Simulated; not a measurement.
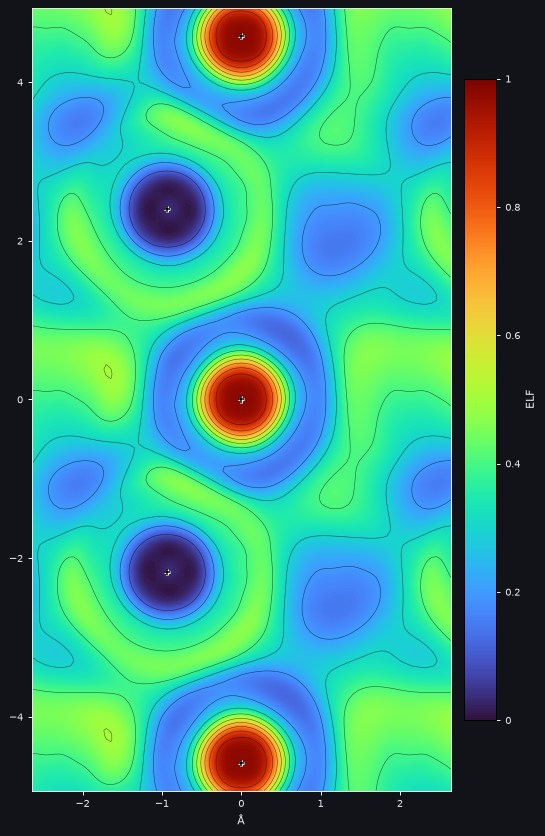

The ELF on a plane through atoms (crosses mark nuclei in the plane).

The calculation used an electronic-structure code, DFT r2SCAN, scalar-relativistic, plane waves, PAW.

Candidates:
A. Si3Mo5, a = 9.55 Å, b = 9.55 Å, c = 4.84 Å, α = 90.00°, β = 90.00°, γ = 90.00°. Space group I4/mcm; changed on purpose from its base cell (volume × 0.97, shape and atoms relaxed); computed pressure about 8 GPa in this cell; computed without spin polarisation.
B. CoGe, a = 4.58 Å, b = 4.58 Å, c = 4.58 Å, α = 90.00°, β = 90.00°, γ = 90.00°. Space group P2₁3; a cell that goes back to a database of computed crystals (as listed there, or changed since), not necessarily the ambient phase; the program warned that a starting moment wasn't kept; spin-polarised, but the moments vanished.

> Which system is this?

Candidate B: CoGe on the (100) plane of the conventional cell, which holds Co and Ge. Co–Ge (2.37 Å): the ELF is about 0.40 at the midpoint. Co–Ge (2.58 Å): the ELF is about 0.40 at the midpoint.

Wall times: r2SCAN fixed-volume relaxation (16 atoms), 2.5 min on 4 threads of Intel Xeon at 2.7 GHz; r2SCAN cell relaxation (8 atoms), 6.3 min on 2 threads of Intel Xeon Platinum 8375C (Ice Lake). The times give a sense of scale, and aren't a controlled comparison. The hosts were shared, and the program was a development build.
